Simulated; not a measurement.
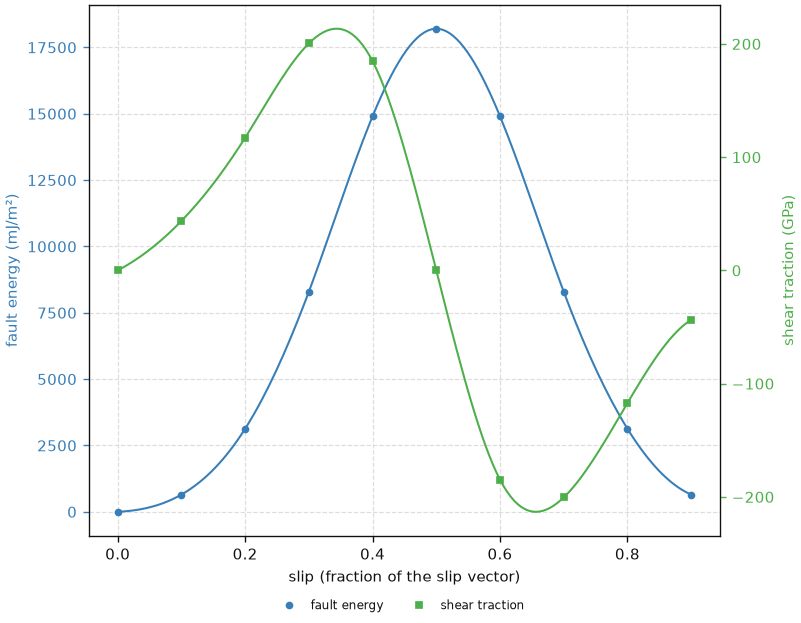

The figure shows the fault energy and shear traction against slip for SnO₂, space group P4_2/mnm (No. 136).

Starting cell:
```yaml
crystal:
  lattice:
    - [0.00000, 0.00000, -3.20071]
    - [-4.75982, 0.00000, 0.00000]
    - [0.00000, 9.52012, 0.00000]
  atoms:
    - { symbol: Sn, position: [0.50000, 0.50000, 0.20150] }
    - { symbol: Sn, position: [0.50000, 0.50000, 0.70150] }
    - { symbol: Sn, position: [0.00000, 0.00000, 0.45150] }
    - { symbol: Sn, position: [0.00000, 0.00000, 0.95150] }
    - { symbol: O, position: [0.00000, 0.69414, 0.10448] }
    - { symbol: O, position: [0.00000, 0.69414, 0.60448] }
    - { symbol: O, position: [0.50000, 0.19414, 0.04852] }
    - { symbol: O, position: [0.50000, 0.19414, 0.54852] }
    - { symbol: O, position: [0.50000, 0.80586, 0.35448] }
    - { symbol: O, position: [0.50000, 0.80586, 0.85448] }
    - { symbol: O, position: [0.00000, 0.30586, 0.29852] }
    - { symbol: O, position: [0.00000, 0.30586, 0.79852] }
```

How it was computed, with an electronic-structure code: rigid slide of a crystal across a plane by tilting cell vector c, one fault a cell, unrelaxed, by plane-wave density functional theory with PAW datasets, free energies less that of the undisturbed cell; scalar-relativistic. Level: r2SCAN, no spin polarisation.

- wave cutoff: 500 eV
- k mesh: 8×6×3
- occupations: Gaussian
- smearing width: 0.05 eV
- k shift: (0, 0, 0) (mesh steps)
- start: relaxed
- height of the cut: 0 (fraction of cell vector c)
- slip vector: (1, 0) (multiples of cell vectors a and b)

The points at slip 0.6, 0.7, 0.8 and 0.9 follow from computed ones by symmetry.

> How high is the barrier to slip, and is there a metastable fault?

The highest fault energy among the points, a lower bound to the barrier to rigid slip along this vector, is 18200 mJ/m² at slip 0.5; no local minimum, hence no metastable fault, shows among the points.

> What does the shear traction do across the range?

It goes from 0 GPa at slip 0.0 to −44 GPa at 0.9, not monotonically, with a high of 200 GPa at 0.3 and a low of −200 GPa at 0.7.

> What does the calculation give for the spacing at cut?

0.923 Å.

Note: atoms far too close at some points of the scan; odd k mesh can miss points on the zone edge.

Run times: 6 of the runs behind this (r2SCAN single point; inputs of 12 atoms) took 11 to 34 s of wall time each (median 32 s), on 2 threads of Intel Xeon 6975P-C (Granite Rapids). Launch command: `dft run input.yaml --threads 2 --pin off --max-ram 5120MiB --backend cpu --events-out ev --progress --plain --runs-dir out`. The hosts were shared, so the times are rough. The program was a development build.
